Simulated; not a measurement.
The calculation's input:

```
crystal:
  lattice:
    - [-1.4974545975, 2.593667445, 0.0]
    - [-2.994909195, 0.0, 0.0]
    - [-1.4974545975, 0.864555815, 19.9822138309]
  atoms:
    - { symbol: Mg, position: [0.624394, 0.624394, 0.126818] }
    - { symbol: Mg, position: [0.375606, 0.375606, 0.873182] }
    - { symbol: Mg, position: [0.207729, 0.207729, 0.376813] }
    - { symbol: Mg, position: [0.792271, 0.792271, 0.623187] }
    - { symbol: Mg, position: [0.08456, 0.08456, 0.74632] }
    - { symbol: Mg, position: [0.91544, 0.882050006, 0.25368] }
    - { symbol: Mg, position: [0.5, 0.5, 0.5] }
    - { symbol: Mg, position: [0.0, 0.0, 0.0] }
    - { symbol: O, position: [0.853865, 0.853865, 0.438405] }
    - { symbol: O, position: [0.146135, 0.146135, 0.561595] }
    - { symbol: O, position: [0.561583, 0.561583, 0.315251] }
    - { symbol: O, position: [0.438417, 0.438417, 0.684749] }
    - { symbol: O, position: [0.687125, 0.687125, 0.938625] }
    - { symbol: O, position: [0.312875, 0.312875, 0.061375] }
    - { symbol: O, position: [0.730764, 0.730764, 0.807708] }
    - { symbol: O, position: [0.269236, 0.269236, 0.192292] }
basis:
  ecutwfc: 500
  fft_grid_basis: typed
kpoints:
  mp_grid: { grid: [9, 9, 10] }
hamiltonian:
  xc: pbe
scf:
  occupations: { method: gaussian, width: 0.05 }
output:
  forces: true
  stress: true
  eigenvalues: true
  bader: true
  write_density: true
  volumetric_format: npy
```

Launched as:

```sh
dft run input.yaml --threads 4 --pin off --max-ram 8192MiB --backend cpu --events-out ev --progress --plain --runs-dir out
```

The picture shows the cell of the calculation (origin moved) (a = 2.99 Å, b = 2.99 Å, c = 20.06 Å, α = 85.72°, β = 85.72°, γ = 60.00°).

Space group R-3m. This isn't the usual form at ambient conditions. The cell comes from a database of computed structures, not from a measurement.

Computed with DFT PBE, scalar-relativistic, plane waves, PAW.

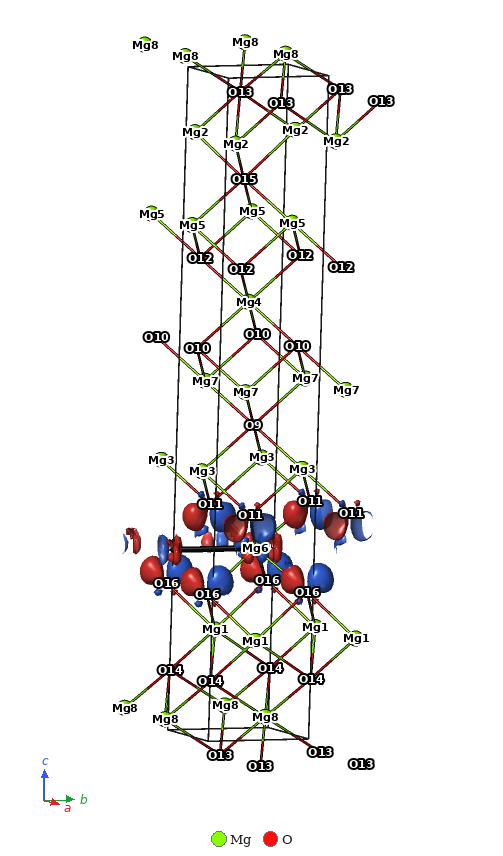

MgO. Mg6 was moved by 0.10 Å along [0 −1 0] in the axes of the cell drawn (arrow, not to scale). Change of the density less the rigid motion of the neutral atom's own density: blue surfaces at +0.005 and red ones at −0.005 e/Å³, in the cell of the calculation (origin moved) seen slightly off an axis.

The plotted fields are those of the smooth pseudo-waves, so they aren't physical inside the PAW spheres.

### How do the electrons respond beyond following the atom?

About 0.02 e is rearranged in the cell. Outside the cores the largest gain lies at the edge of the masked core of O, and the largest loss lies there too, on other sides.

### How much does the computed force on the atom change?

The force on it changes by 0.55 eV/Å along the move, against it: a stiffness of about 5.5 eV/Å² for this sublattice shift.

Time and hardware: of two timed runs behind this (inputs of 16 atoms), the shorter took 44 s of wall time and the longer 79 s, on 4 threads of Intel Xeon 6975P-C (Granite Rapids). The hosts were shared with other jobs. The program was a development build.
